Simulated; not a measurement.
**Ga2O3: one change and its effect**

System: Ga2O3 (P1, 10 atoms in the cell).
Method of run A: DFT, PBE, plane waves, PAW, no spin polarisation.

The structure derives from an entry of the Crystallography Open Database. Text and figures count atoms from 1; the logs count them from 0 in places.

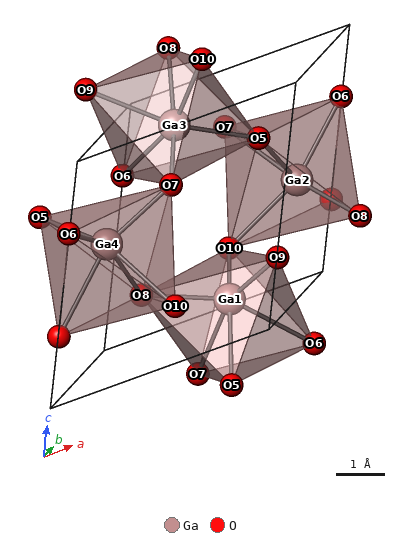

Figure 1. The structure (polyhedral view of the reduced cell, seen slightly off an axis; polyhedra are completed across the faces of the cell; atoms are numbered from 1 in the order of the input). An atom can appear more than once, as a periodic image.

**Input file, run A**
```yaml
crystal:
  lattice:
    - [2.5287245564, 1.4599598033, 4.5410352127]
    - [-2.5287245564, 1.4599598033, 4.5410352127]
    - [0.0, -2.9199196066, 4.5410352127]
  atoms:
    - { symbol: Ga, position: [0.3947971535, 0.3548417156, 0.3402170103] }
    - { symbol: Ga, position: [0.1830596457, 0.1431042078, 0.1284795025] }
    - { symbol: Ga, position: [0.6830596457, 0.6431042078, 0.6284795025] }
    - { symbol: Ga, position: [0.8947971535, 0.8548417156, 0.8402170103] }
    - { symbol: O, position: [0.5531733332, 0.9468266668, 0.25] }
    - { symbol: O, position: [0.25, 0.5531733332, 0.9468266668] }
    - { symbol: O, position: [0.9468266668, 0.25, 0.5531733332] }
    - { symbol: O, position: [0.4468266668, 0.0531733332, 0.75] }
    - { symbol: O, position: [0.75, 0.4468266668, 0.0531733332] }
    - { symbol: O, position: [0.0531733332, 0.75, 0.4468266668] }
basis:
  ecutwfc: 420
kpoints:
  mp_grid: { grid: [6, 6, 6] }
hamiltonian:
  xc: pbe
scf:
  occupations: { method: gaussian, width: 0.05 }
  mixing: { algorithm: broyden, beta: 0.7, ndim: 4 }
output:
  forces: true
  eigenvalues: true
  stress: true
```

Launched with:
```bash
dft run input.yaml --threads 2 --pin off --max-ram 5120MiB --backend cpu --events-out ev --progress --plain --runs-dir out
```

Hardware: 2 threads of Intel Xeon @ 2.50GHz (Skylake/Cascade Lake), 189 GiB of memory available, shared host.

**Output, shortened to warnings, some set-up lines, iterations and results (run A)**
```
Basis set: ecut = 420 eV, 1929 PW (Γ), exchange–correlation on 80×80×80 points (8 copies of the dense FFT grid, shifted against one another)
Symmetry: 1 space group operations
k-points: 112 of 216 (time reversal used)
Initial density: superposition of atomic densities (neutral atoms: chi_scale 0, normalization atom), corrected by the library's trained network
[...]
SCF iter   1: F=—  HF=-18539.310661 eV  |F-HF|=—  |Δ(HF+E_count)|=         —  Δρ=1.22e-3  dr2=5.20e-4  ethr=1.77e-3  ⟨swp⟩=6.0  Hψ=22185  notcnv=0  defer=53
SCF iter   2: F=—  HF=-18539.311366 eV  |F-HF|=—  |Δ(HF+E_count)|=   7.05e-4  Δρ=4.87e-4  dr2=1.06e-4  ethr=5.91e-7  ⟨swp⟩=2.6  Hψ=12339  notcnv=0  defer=227  κ⁻¹=1.0e0(r=1)
SCF iter   3: F=—  HF=-18539.311587 eV  |F-HF|=—  |Δ(HF+E_count)|=   2.21e-4  Δρ=1.83e-4  dr2=2.57e-5  ethr=1.20e-7  ⟨swp⟩=2.0  Hψ=10426  notcnv=0  defer=65  κ⁻¹=3.5e-1(r=2)
SCF iter   4: F=—  HF=-18539.311580 eV  |F-HF|=—  |Δ(HF+E_count)|=   6.88e-6  Δρ=5.10e-5  dr2=2.15e-6  ethr=2.92e-8  ⟨swp⟩=2.0  Hψ=9869  notcnv=0  defer=65  κ⁻¹=1.9e-2(r=3)
SCF iter   5: F=—  HF=-18539.311583 eV  |F-HF|=—  |Δ(HF+E_count)|=   2.24e-6  Δρ=2.20e-5  dr2=4.00e-7  ethr=2.44e-9  ⟨swp⟩=2.0  Hψ=9395  notcnv=0  defer=65  κ⁻¹=4.7e-3(r=4)
SCF iter   6: F=-18539.311583 eV  HF=-18539.311583 eV  |F-HF|=4.20e-8  |Δ(HF+E_count)|=   3.00e-7  Δρ=8.07e-6  dr2=6.33e-8  ethr=1.14e-10  ⟨swp⟩=8.3  Hψ=23918  notcnv=0
SCF 1 converged in 6 iterations: F = -18539.311583 eV  dr2 = 6.33e-8
SCF converged after 6 iterations
Stability not checked: this state was not tested for a lower state beside it, because the mixer in use, unlike msr1, does not test its closes by its own steps (another_mixer; see scf.mixing.algorithm and scf.lower_state_search)
Free energy (F): -18539.311583 eV
Harris-Foulkes:  -18539.311583 eV  (|F-HF|=4.20e-8)
Internal energy: -18539.311583 eV  (E = F + TS)
E sigma→0 (E₀):  -18539.311583 eV
Fermi energy:    9.825627 eV
--- Per-component energies (eV) ---
  E_band       = -40.406106
  E_kinetic    = 1518.924706
  E_local      = -8695.963181  (includes V_loc(G=0)·N_el)
  E_nonlocal   = 2022.556651
  E_hartree    = 3916.250454
  E_xc         = -711.883202
  E_vxc        = -789.694138  (∫ρ·V_xc dr)
  E_paw        = -8945.091357  (= ΣΔE_a)
  E_vpaw       = -1928.736523  (= ΣTr[D̂ρ^β])
  E_aug_tail   = 0.014232  (compensation charges beyond the density's cutoff)
  E_ewald      = -7644.119885
  E_smearing   = -0.000000  (= −TS)
  E_closure    = -0.000000  (closes the sum)
  Σ components = -18539.311583   (vs F -18539.311583, Δ=0.00e0)
--- Forces (eV/Å), atoms counted from 1 ---
  atom   1  Ga    -0.98084805    -1.71377120    -0.72088782
  atom   2  Ga    -1.01345566    -0.84216705    -0.46897048
  atom   3  Ga    -0.78894074    -0.87182169    -0.56939278
  atom   4  Ga    -1.20628834    -0.67271326    -0.61915202
  atom   5  O      0.64898160     0.35902474     0.33282135
  atom   6  O      1.16619661     0.36387665     0.74940768
  atom   7  O      0.17985536     0.50294425     0.08047136
  atom   8  O      0.38437129     0.61591815    -0.21944195
  atom   9  O      1.07694592     1.51364452     0.92048070
  atom  10  O      0.53307601     0.74495948     0.51454296
  max |Σ_I F_I| component: 1.21e-4 eV/Å
--- Stress (GPa, compression-positive) ---
        3.187535       0.776778       1.689704
        0.776778       4.140369       2.074810
        1.689702       2.074809       3.029181
  P = ⅓ Tr σ = 3.4524 GPa (34.524 kbar)
```

The input of run B differs as follows (lines with − go, lines with + come):
```diff
-  mixing: { algorithm: broyden, beta: 0.7, ndim: 4 }
```

Predict how the results change.

Both reach the same energy, so the change doesn't alter the result. The SCF takes 7 iterations against 6.

**Output, shortened to warnings, some set-up lines, iterations and results (run B)**
```
Basis set: ecut = 420 eV, 1929 PW (Γ), exchange–correlation on 80×80×80 points (8 copies of the dense FFT grid, shifted against one another)
Symmetry: 1 space group operations
k-points: 112 of 216 (time reversal used)
Initial density: superposition of atomic densities (neutral atoms: chi_scale 0, normalization atom), corrected by the library's trained network
[...]
SCF iter   1: F=—  HF=-18539.310665 eV  |F-HF|=—  |Δ(HF+E_count)|=         —  Δρ=1.22e-3  dr2=5.20e-4  ethr=1.77e-3  ⟨swp⟩=6.0  Hψ=22185  notcnv=0  defer=53
SCF iter   2: F=—  HF=-18539.311116 eV  |F-HF|=—  |Δ(HF+E_count)|=   4.51e-4  Δρ=6.84e-4  dr2=1.83e-4  ethr=5.91e-7  ⟨swp⟩=2.6  Hψ=12306  notcnv=0  defer=226
SCF iter   3: F=—  HF=-18539.311604 eV  |F-HF|=—  |Δ(HF+E_count)|=   4.88e-4  Δρ=2.16e-4  dr2=3.23e-5  ethr=2.08e-7  ⟨swp⟩=2.0  Hψ=10426  notcnv=0  defer=65
SCF iter   4: F=—  HF=-18539.311580 eV  |F-HF|=—  |Δ(HF+E_count)|=   2.38e-5  Δρ=6.42e-5  dr2=3.07e-6  ethr=3.67e-8  ⟨swp⟩=2.0  Hψ=9833  notcnv=0  defer=65
SCF iter   5: F=—  HF=-18539.311583 eV  |F-HF|=—  |Δ(HF+E_count)|=   2.89e-6  Δρ=3.10e-5  dr2=7.90e-7  ethr=3.49e-9  ⟨swp⟩=2.0  Hψ=10387  notcnv=0  defer=65
SCF iter   6: F=—  HF=-18539.311583 eV  |F-HF|=—  |Δ(HF+E_count)|=   2.92e-7  Δρ=1.40e-5  dr2=1.81e-7  ethr=8.98e-10  ⟨swp⟩=2.0  Hψ=10127  notcnv=0  defer=65
SCF iter   7: F=-18539.311583 eV  HF=-18539.311583 eV  |F-HF|=4.93e-9  |Δ(HF+E_count)|=   5.04e-8  Δρ=5.12e-6  dr2=1.90e-8  ethr=1.14e-10  ⟨swp⟩=8.3  Hψ=21353  notcnv=0
SCF 1 converged in 7 iterations: F = -18539.311583 eV  dr2 = 1.90e-8
SCF converged after 7 iterations
Free energy (F): -18539.311583 eV
Harris-Foulkes:  -18539.311583 eV  (|F-HF|=4.93e-9)
Internal energy: -18539.311583 eV  (E = F + TS)
E sigma→0 (E₀):  -18539.311583 eV
Fermi energy:    9.825684 eV
--- Per-component energies (eV) ---
  E_band       = -40.395922
  E_kinetic    = 1518.925191
  E_local      = -8695.955850  (includes V_loc(G=0)·N_el)
  E_nonlocal   = 2022.557037
  E_hartree    = 3916.244094
  E_xc         = -711.883510
  E_vxc        = -789.694565  (∫ρ·V_xc dr)
  E_paw        = -8945.092891  (= ΣΔE_a)
  E_vpaw       = -1928.730601  (= ΣTr[D̂ρ^β])
  E_aug_tail   = 0.014232  (compensation charges beyond the density's cutoff)
  E_ewald      = -7644.119885
  E_smearing   = -0.000000  (= −TS)
  E_closure    = -0.000000  (closes the sum)
  Σ components = -18539.311583   (vs F -18539.311583, Δ=0.00e0)
--- Forces (eV/Å), atoms counted from 1 ---
  atom   1  Ga    -0.98081035    -1.71365674    -0.72086037
  atom   2  Ga    -1.01341456    -0.84215473    -0.46892446
  atom   3  Ga    -0.78890753    -0.87175905    -0.56935739
  atom   4  Ga    -1.20623452    -0.67268257    -0.61913946
  atom   5  O      0.64901050     0.35900214     0.33281451
  atom   6  O      1.16616414     0.36387316     0.74942276
  atom   7  O      0.17986171     0.50297002     0.08046743
  atom   8  O      0.38442157     0.61590487    -0.21945461
  atom   9  O      1.07691816     1.51359206     0.92047978
  atom  10  O      0.53307961     0.74499000     0.51453957
  max |Σ_I F_I| component: 8.87e-5 eV/Å
--- Stress (GPa, compression-positive) ---
        3.187765       0.776745       1.689635
        0.776745       4.140638       2.074745
        1.689633       2.074744       3.029296
  P = ⅓ Tr σ = 3.4526 GPa (34.526 kbar)
```

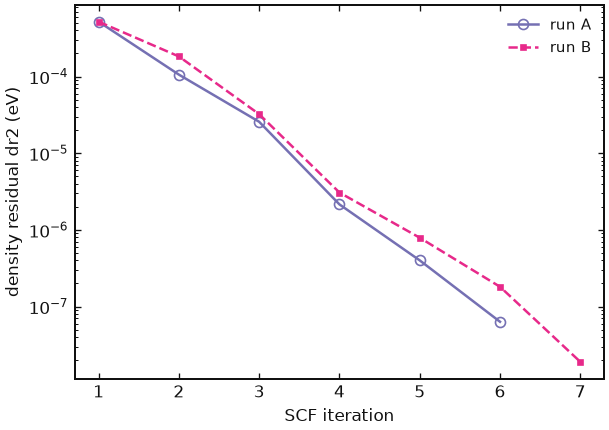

Figure 2. Convergence of the two runs: density residual dr2 against the SCF iteration. Run A takes 6 iterations in all, and run B takes 7.

**The two runs side by side**

| quantity | run A | run B |
| --- | --- | --- |
| outcome | converged | converged |
| free energy per atom (eV) | −1853.9312 | −1853.9312 |
| gap on the mesh (eV) | 2.35 | 2.35 |
| pressure (GPa) | 3.45 | 3.45 |
| largest force (eV/Å) | 2.102 | 2.102 |
| SCF iterations | 6 | 7 |
| irreducible k-points | 112 | 112 |
| plane waves at Γ | 1929 | 1929 |
| wall time (shared host) | 46 s | 52 s |
